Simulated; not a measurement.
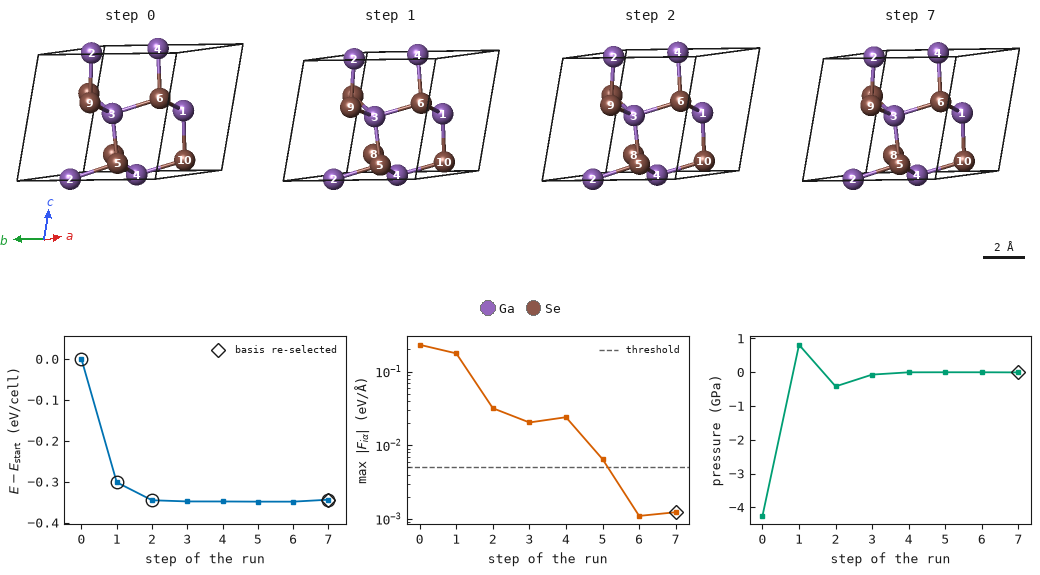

Frames of a relaxation of a crystal of Ga2Se3 (built on the database structure type), marked on the history of the run. A ball-and-stick model of the cell of the calculation, seen from a free direction.

The calculation used DFT, LDA, plane waves, PAW.

The input:
```yaml
crystal:
  lattice:
    - [3.4028802405, -5.9930590445, 0.0033481819]
    - [3.4028802405, 5.9930590445, 0.0033481819]
    - [-2.1624742691, 0.0, 6.4114064901]
  atoms:
    - { symbol: Ga, position: [0.7191227857, 0.217598121, 0.4949292068] }
    - { symbol: Ga, position: [0.217598121, 0.7191227857, 0.9949292068] }
    - { symbol: Ga, position: [0.4154959193, 0.5862514967, 0.4989485366] }
    - { symbol: Ga, position: [0.5862514967, 0.4154959193, 0.9989485366] }
    - { symbol: Se, position: [0.2597055678, 0.4151294814, 0.1133200725] }
    - { symbol: Se, position: [0.4151294814, 0.2597055678, 0.6133200725] }
    - { symbol: Se, position: [0.7807834064, 0.953324361, 0.6374628597] }
    - { symbol: Se, position: [0.953324361, 0.7807834064, 0.1374628597] }
    - { symbol: Se, position: [0.0984507211, 0.6136823196, 0.6077573143] }
    - { symbol: Se, position: [0.6136823196, 0.0984507211, 0.1077573143] }
kpoints:
  mp_grid: { grid: [4, 4, 4] }
hamiltonian:
  xc: lda
scf:
  occupations: { method: fermi_dirac, width: 0.02 }
relax:
  f_tol: 0.005
  cell: {}
```

Launched with:
```bash
dft run input.yaml --threads 2 --pin off --max-ram 29491MiB --backend cpu --events-out ev --progress --plain --runs-dir out
```

**What happens along the run?**

After 6 accepted moves (7 points after the start) the energy has fallen by 0.344 eV per cell of the calculation. Largest force component: 0.23 eV/Å at the start, 0.0012 eV/Å at the end. The pressure goes from −4.25 to 0.00 GPa. At 1 point the geometry stayed and the basis and grid were re-selected for the new cell (energy shift of 4.8 meV per cell of the calculation at most each time). The largest moves relative to the cell, 0.093 Å, are those of Se9 and Se10. Se10 goes roughly along +a. By element the largest moves are Se 0.093 Å, Ga 0.018 Å. Cell: a = b 6.892 → 6.611 Å (−4.1 %), c 6.766 → 6.567 Å (−2.9 %), α 99.1° → 99.3°, β 99.1° → 99.3°, γ 120.8° → 120.5°. Volume −10.6 %. Near-neighbour distances that change, for instance: Ga1–Se9 2.504 → 2.437 Å, Ga1–Se10 2.485 → 2.426 Å, Ga3–Se5 2.491 → 2.436 Å, Ga3–Se7 2.367 → 2.326 Å. Bond angles that change, for instance: Ga2–Se10–Ga4 110.7° → 107.6°, Ga1–Se7–Ga3 104.4° → 101.9°, Ga2–Se5–Ga4 108.2° → 105.8°. The space group stays Cc (No. 9). Energy changes below include the shifts from bases selected anew. From step 0 to 1: Se atoms move most (0.13 Å), volume −13.2 %, energy −0.301 eV per cell of the calculation. From step 1 to 2: Se atoms move most (0.06 Å), volume +3.8 %, energy −43.8 meV per cell of the calculation. From step 2 to 7: volume −0.8 %, energy +1.3 meV per cell of the calculation.

| step | E − E(0), meV/atom | largest force component, eV/Å | pressure, GPa | volume, Å³/atom | note |
| --- | --- | --- | --- | --- | --- |
| 0 | 0.00 | 0.2314 | -4.25 | 26.159 |  |
| 1 | -30.12 | 0.1768 | 0.81 | 22.717 |  |
| 2 | -34.50 | 0.0318 | -0.42 | 23.588 |  |
| 3 | -34.79 | 0.0204 | -0.07 | 23.429 |  |
| 4 | -34.80 | 0.0240 | 0.00 | 23.400 |  |
| 5 | -34.84 | 0.0065 | 0.00 | 23.400 |  |
| 6 | -34.84 | 0.0011 | 0.00 | 23.398 |  |
| 7 | -34.37 | 0.0012 | 0.00 | 23.398 | same geometry, new basis |

The LDA relaxation behind this (10 atoms in its input) took 2.1 min of wall time on 2 threads of AMD EPYC 7R13 (Zen 3), with a peak memory of 0.81 GiB. The host was shared, and the program was a development build.
